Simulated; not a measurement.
## A series of single points on Ga₂O₃

System: Ga₂O₃ (10 atoms in the cell).
Method: DFT PBE, scalar-relativistic, plane waves, PAW, no spin polarisation.

The 9 runs differ only in the geometry, by a strain of the cell at fixed fractional positions. Against run 5, the strain is εyy = −0.01 η, εyz = η and εzz = −0.01 η. The structure derives from an entry of the Crystallography Open Database.

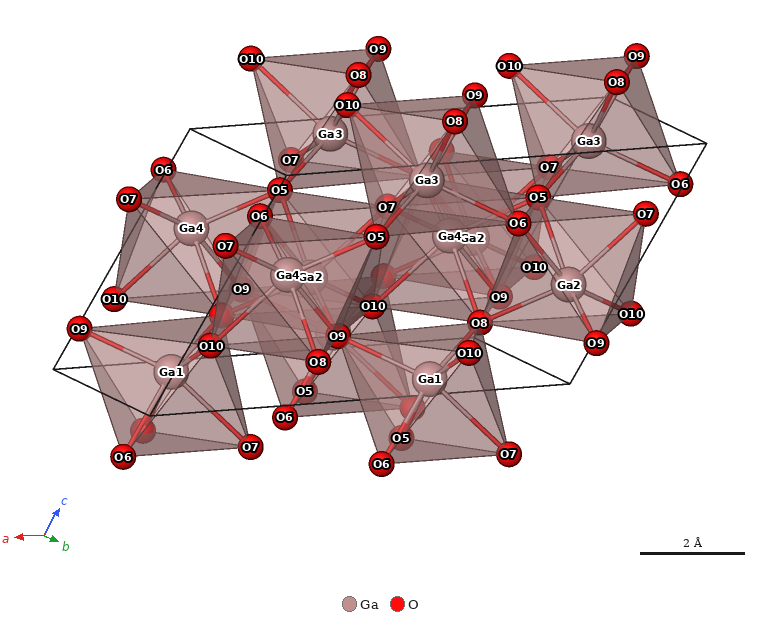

Figure 1. The structure of run 5 (polyhedral view of the cell 2 times as large as that of the calculation, set on its symmetry axes, seen at an oblique angle; polyhedra are completed across the faces of the cell; atoms are numbered from 1 in the order of the input). An atom can appear more than once, as a periodic image.

## Input of run 5
```yaml
crystal:
  lattice:
    - [2.5287245564, 1.4940175674, 4.5519849112]
    - [-2.5287245564, 1.4940175674, 4.5519849112]
    - [0.0, -2.8858618425, 4.5191358157]
  atoms:
    - { symbol: Ga, position: [0.3558687539, 0.3558687539, 0.3558687539] }
    - { symbol: Ga, position: [0.1441312461, 0.1441312461, 0.1441312461] }
    - { symbol: Ga, position: [0.6441312461, 0.6441312461, 0.6441312461] }
    - { symbol: Ga, position: [0.8558687539, 0.8558687539, 0.8558687539] }
    - { symbol: O, position: [0.5531733332, 0.9468266668, 0.25] }
    - { symbol: O, position: [0.25, 0.5531733332, 0.9468266668] }
    - { symbol: O, position: [0.9468266668, 0.25, 0.5531733332] }
    - { symbol: O, position: [0.4468266668, 0.0531733332, 0.75] }
    - { symbol: O, position: [0.75, 0.4468266668, 0.0531733332] }
    - { symbol: O, position: [0.0531733332, 0.75, 0.4468266668] }
basis:
  ecutwfc: 420
kpoints:
  mp_grid: { grid: [6, 6, 6] }
hamiltonian:
  xc: pbe
scf:
  occupations: { method: gaussian, width: 0.05 }
output:
  forces: true
  stress: true
  eigenvalues: true
```

Command:
```bash
dft run input.yaml --threads 2 --pin off --max-ram 5120MiB --backend cpu --events-out ev --progress --plain --runs-dir out
```

Lattice vectors (Å) and fractional positions of run 5:
```
   2.528725    1.494018    4.551985
  -2.528725    1.494018    4.551985
   0.000000   -2.885862    4.519136
Ga  0.355869  0.355869  0.355869
Ga  0.144131  0.144131  0.144131
Ga  0.644131  0.644131  0.644131
Ga  0.855869  0.855869  0.855869
O   0.553173  0.946827  0.250000
O   0.250000  0.553173  0.946827
O   0.946827  0.250000  0.553173
O   0.446827  0.053173  0.750000
O   0.750000  0.446827  0.053173
O   0.053173  0.750000  0.446827
```

Run 3 differs from it as follows:
```diff
-    - [2.5287245564, 1.4940175674, 4.5519849112]
-    - [-2.5287245564, 1.4940175674, 4.5519849112]
-    - [0.0, -2.8858618425, 4.5191358157]
+    - [2.5287245564, 1.3918442751, 4.5191358157]
+    - [-2.5287245564, 1.3918442751, 4.5191358157]
+    - [0.0, -2.9880351348, 4.5848340068]
```

## Results, with one run withheld

```csv
run,strain parameter η (%),"free energy per atom, from the lowest run given (meV)",pressure (GPa),gap on the mesh (eV)
1,−3.7502,9.54,0.73,2.36
2,−3.0002,5.06,0.42,2.37
3,−2.2501,?,?,?
4,−1.5001,0.00,0.07,2.39
5,0.0000,0.00,0.07,2.39
6,0.7500,1.86,0.20,2.38
7,1.5001,4.96,0.42,2.38
8,1.8751,6.97,0.57,2.37
9,2.2501,9.29,0.73,2.37
```

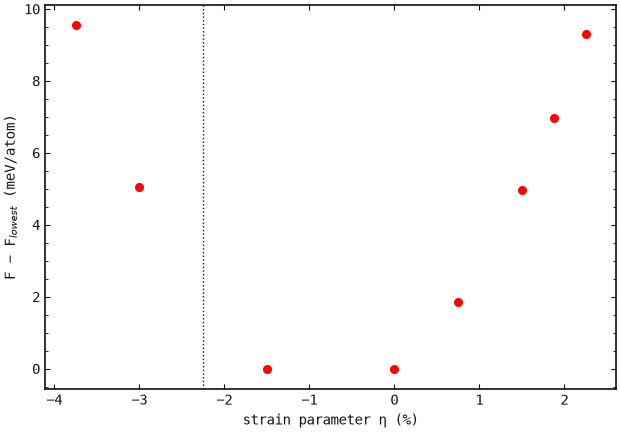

Figure 2. Free energy per atom of the runs given; the dotted line marks run 3.

What should run 3 give?

A cubic polynomial in the coordinate, fitted to the 8 runs given, misses them by at most 0.01 meV per atom. With x = η + 0.2344, it reads F = −0.33601 + 1.1478 x + 1.1084 x² − 0.0047469 x³ (meV per atom). At run 3 it gives 1.89 meV per atom, and the run itself gives 1.89. The fit has its minimum at η = −0.7505 %. The gap on the mesh lies between 2.36 eV (run 1) and 2.39 eV (run 4); run 3 has 2.39 eV. These are gaps of this functional on this mesh, which can miss the band edges; they aren't the measured gap.

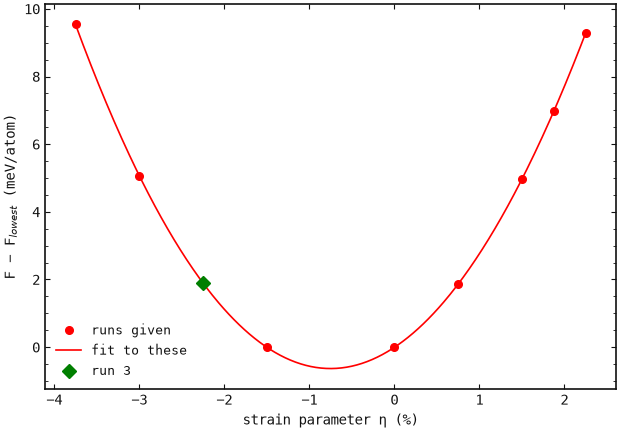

Figure 3. The fit and the withheld run.

## Output, shortened to warnings, some set-up lines, iterations and results (run 3)
```
Basis set: ecut = 420 eV, 1967 PW (Γ), exchange–correlation on 72×72×80 points (8 copies of the dense FFT grid, shifted against one another)
Symmetry: 4 space group operations
k-points: 68 of 216
Initial density: superposition of atomic densities (neutral atoms: chi_scale 0, normalization atom), corrected by the library's trained network
[...]
SCF iter   1: F=—  HF=-18539.788177 eV  |F-HF|=—  |Δ(HF+E_count)|=         —  Δρ=1.07e-3  dr2=2.89e-4  ethr=1.77e-3  ⟨swp⟩=6.2  Hψ=13422  notcnv=0  defer=31
SCF iter   2: F=—  HF=-18539.788563 eV  |F-HF|=—  |Δ(HF+E_count)|=   3.85e-4  Δρ=5.87e-4  dr2=8.00e-5  ethr=3.29e-7  ⟨swp⟩=2.6  Hψ=7754  notcnv=0  defer=145
SCF iter   3: F=—  HF=-18539.789007 eV  |F-HF|=—  |Δ(HF+E_count)|=   4.44e-4  Δρ=1.87e-4  dr2=1.84e-5  ethr=9.09e-8  ⟨swp⟩=2.0  Hψ=6353  notcnv=0  defer=44
SCF iter   4: F=—  HF=-18539.789014 eV  |F-HF|=—  |Δ(HF+E_count)|=   6.79e-6  Δρ=4.53e-5  dr2=1.12e-6  ethr=2.09e-8  ⟨swp⟩=2.0  Hψ=5948  notcnv=0  defer=44
SCF iter   5: F=—  HF=-18539.789016 eV  |F-HF|=—  |Δ(HF+E_count)|=   2.66e-6  Δρ=1.31e-5  dr2=1.23e-7  ethr=1.28e-9  ⟨swp⟩=2.0  Hψ=6340  notcnv=0  defer=44
SCF iter   6: F=-18539.789017 eV  HF=-18539.789017 eV  |F-HF|=1.16e-9  |Δ(HF+E_count)|=   3.18e-7  Δρ=5.88e-6  dr2=2.82e-8  ethr=1.14e-10  ⟨swp⟩=8.2  Hψ=14505  notcnv=0
SCF 1 converged in 6 iterations: F = -18539.789017 eV  dr2 = 2.82e-8
SCF converged after 6 iterations
Free energy (F): -18539.789017 eV
Harris-Foulkes:  -18539.789017 eV  (|F-HF|=1.16e-9)
Internal energy: -18539.789017 eV  (E = F + TS)
E sigma→0 (E₀):  -18539.789017 eV
Fermi energy:    9.813219 eV
--- Per-component energies (eV) ---
  E_band       = -38.570908
  E_kinetic    = 1517.195918
  E_local      = -8663.813695  (includes V_loc(G=0)·N_el)
  E_nonlocal   = 2022.670572
  E_hartree    = 3902.421710
  E_xc         = -711.236888
  E_vxc        = -788.912511  (∫ρ·V_xc dr)
  E_paw        = -8945.955475  (= ΣΔE_a)
  E_vpaw       = -1930.556585  (= ΣTr[D̂ρ^β])
  E_aug_tail   = 0.014257  (compensation charges beyond the density's cutoff)
  E_ewald      = -7661.085416
  E_smearing   = -0.000000  (= −TS)
  E_closure    = -0.000000  (closes the sum)
  Σ components = -18539.789017   (vs F -18539.789017, Δ=0.00e0)
--- Forces (eV/Å), atoms counted from 1 ---
  atom   1  Ga     0.05435473    -0.18697144    -0.00198192
  atom   2  Ga     0.05435473     0.18697144     0.00198192
  atom   3  Ga    -0.05435473     0.18697144     0.00198192
  atom   4  Ga    -0.05435473    -0.18697144    -0.00198192
  atom   5  O      0.05507624     0.00000000    -0.00000000
  atom   6  O     -0.07090048    -0.07872634    -0.07767395
  atom   7  O     -0.07090048     0.07872634     0.07767395
  atom   8  O     -0.05507624    -0.00000000     0.00000000
  atom   9  O      0.07090048     0.07872634     0.07767395
  atom  10  O      0.07090048    -0.07872634    -0.07767395
  max |Σ_I F_I| component: 5.55e-17 eV/Å
--- Stress (GPa, compression-positive) ---
        0.287475       0.000000      -0.000000
        0.000000       0.114679       2.682374
       -0.000000       2.682374       0.205495
  P = ⅓ Tr σ = 0.2025 GPa (2.025 kbar)
```

Timing: 9 timed runs behind this (PBE single point; inputs of 10 atoms) took 21 to 24 s of wall time each (median 22 s), on 2 threads of Intel Xeon at 2.5 GHz (Skylake/Cascade Lake). The hosts were shared, so the times are rough. The program was a development build.
